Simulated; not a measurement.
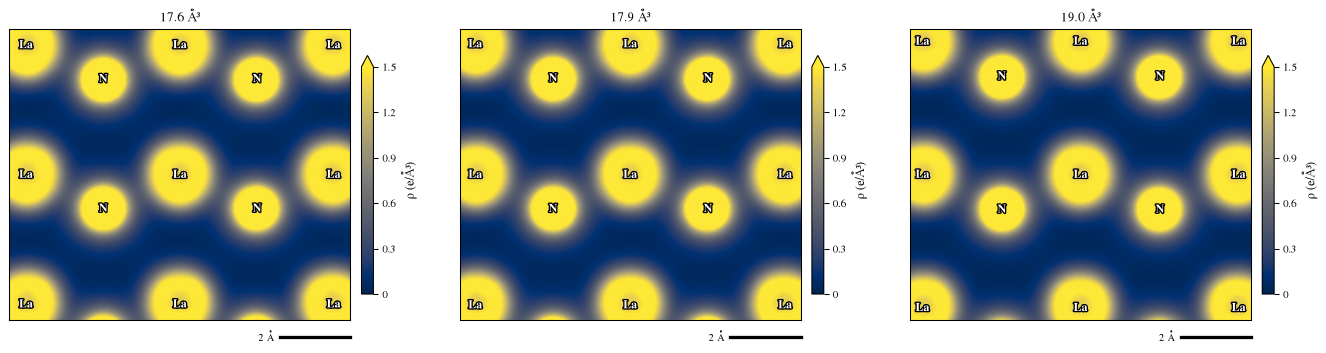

LaN. The valence charge density (pseudo) of cells scaled evenly to different volumes (given per atom above each panel), on the (100) plane of each (indices in the axes of the cell below), at one length scale and on one colour scale.

A structure from a database of computed crystals, not necessarily the ambient phase.

Method: Kohn-Sham DFT of a periodic cell, r2SCAN, built-in PAW.

The density is the valence pseudo-density of a PAW calculation; it isn't the true density close to the nuclei.

The largest cell:

```xyz
4
Lattice="4.4880 0.0000 0.0000 0.0000 4.4880 0.0000 0.0000 0.0000 3.7810" Properties=species:S:1:pos:R:3 pbc="T T T"
La    0.0000    2.2440    2.7923
La    2.2440    0.0000    0.9887
N     0.0000    0.0000    0.0000
N     2.2440    2.2440    0.0000
```

| volume (Å³/atom) | La–N contact in the plane (Å) | ρ at its midpoint (e/Å³) | pressure (GPa) | gap on the mesh (eV) | 
| --- | --- | --- | --- | --- |
| 17.55 | 2.386 | 0.527 | 6.9 | 2.01 | 
| 17.92 | 2.403 | 0.510 | 4.0 | 2.01 | 
| 18.67 | 2.436 | ? | ? | ? | 
| 19.04 | 2.452 | 0.464 | −3.1 | 2.00 | 

Question: Estimate the missing row, and compare with the calculation.

Answer: Over the known rows ln ρ falls by 1.93 per Å of La–N distance (a least-squares line), which gives 0.479 e/Å³ at 2.436 Å; the calculation gives 0.479 e/Å³. For the pressure, a straight line in volume between the neighbouring rows gives −0.8 GPa; the calculation gives −0.9. For the gap on the mesh, a straight line in volume between the neighbouring rows gives 2.00 eV; the calculation gives 2.01.

Wall-clock times with 4 atoms in the input: r2SCAN single point (3 runs), 7 to 9 s each; r2SCAN band structure, 16 s. They ran on 2 threads of Arm Neoverse V1. Launch command: `dft run input.yaml --threads 2 --pin off --max-ram 5632MiB --backend cpu --events-out ev --progress --plain --runs-dir out`. Each time covers all that its run computed. The hosts were shared, and the program was a development build.
